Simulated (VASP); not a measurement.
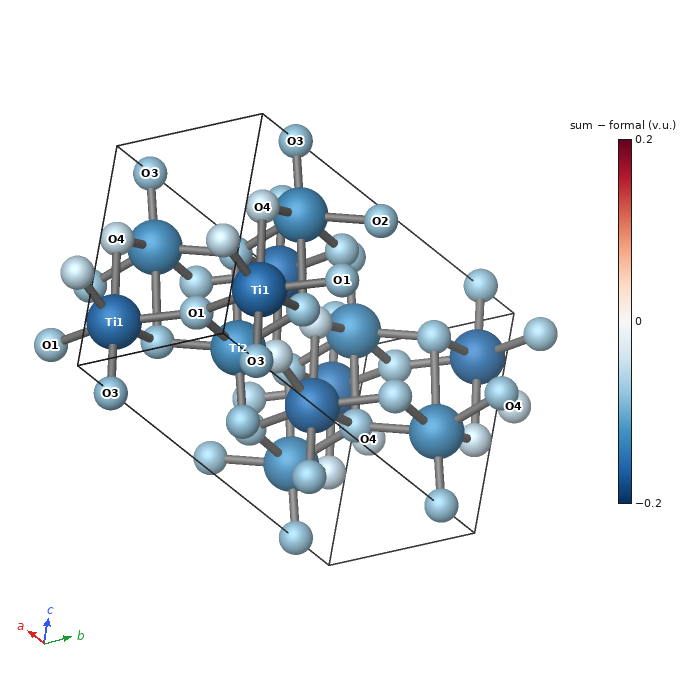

Atoms of TiO₂ (C2/m, No. 12) coloured by their computed bond-valence sum less the size of their formal valence (view from a free direction).

Bond valence s = exp((R0 − d)/b), R0 fitted to published crystal structures with b = 0.37 Å; R0 in Å: Ti4+–O 1.801.

Origin of the cell: a cell listed in the Materials Project, as set up for an electronic-structure calculation.

```xyz
24
Lattice="12.3072 0.0000 0.0000 0.0000 3.7669 0.0000 -1.9283 0.0000 6.3290" Properties=species:S:1:pos:R:3 pbc="T T T"
Ti   10.5189    0.0000    1.8329
Ti    8.0098    1.8835    1.7959
Ti    6.0135    1.8835    4.4961
Ti    8.5226    0.0000    4.5330
O    10.0422    1.8835    1.8569
O     8.1381    1.8835    4.1297
O     8.7534    0.0000    6.2992
O     8.3943    0.0000    2.1993
O    10.3741    0.0000    3.9874
O     7.7790    1.8835    0.0298
O     6.4903    0.0000    4.4721
O     6.1583    1.8835    2.3416
Ti    4.3653    1.8835    1.8329
Ti    1.8562    0.0000    1.7959
Ti   -0.1400    0.0000    4.4961
Ti    2.3690    1.8835    4.5330
O     3.8886    0.0000    1.8569
O     1.9846    0.0000    4.1297
O     2.5998    1.8835    6.2992
O     2.2407    1.8835    2.1993
O     4.2205    1.8835    3.9874
O     1.6255    0.0000    0.0298
O     0.3367    1.8835    4.4721
O     0.0047    0.0000    2.3416
```

Site labels: Ti1 at 0.900, 0.000, 0.290; Ti2 at 0.695, 0.500, 0.284; O1 at 0.862, 0.500, 0.293; O2 at 0.763, 0.500, 0.652; O3 at 0.867, 0.000, 0.995; O4 at 0.942, 0.000, 0.630.

### Give the sums of all sites.

```csv
site,"x, y, z",formal valence,bond-valence sum,difference
Ti1,"0.900, 0.000, 0.290",+4,3.85,-0.15
Ti2,"0.695, 0.500, 0.284",+4,3.87,-0.13
O1,"0.862, 0.500, 0.293",−2,1.93,-0.07
O2,"0.763, 0.500, 0.652",−2,1.92,-0.08
O3,"0.867, 0.000, 0.995",−2,1.92,-0.08
O4,"0.942, 0.000, 0.630",−2,1.95,-0.05
```

### Is the structure strained by this measure?

The global instability index (root mean square of the differences over all atoms) is 0.10 v.u.: little strain. The cell was not relaxed for this table, and a volume that is off by a few per cent shifts all sums together.

Time and hardware: the PBE single point behind this (12 atoms in its input) needed 35 min on one MPI rank of Intel Xeon Platinum 8488C (Sapphire Rapids). The command was `mpirun -np 1 vasp_std > vasp.out`. The host was shared, so the time is rough.
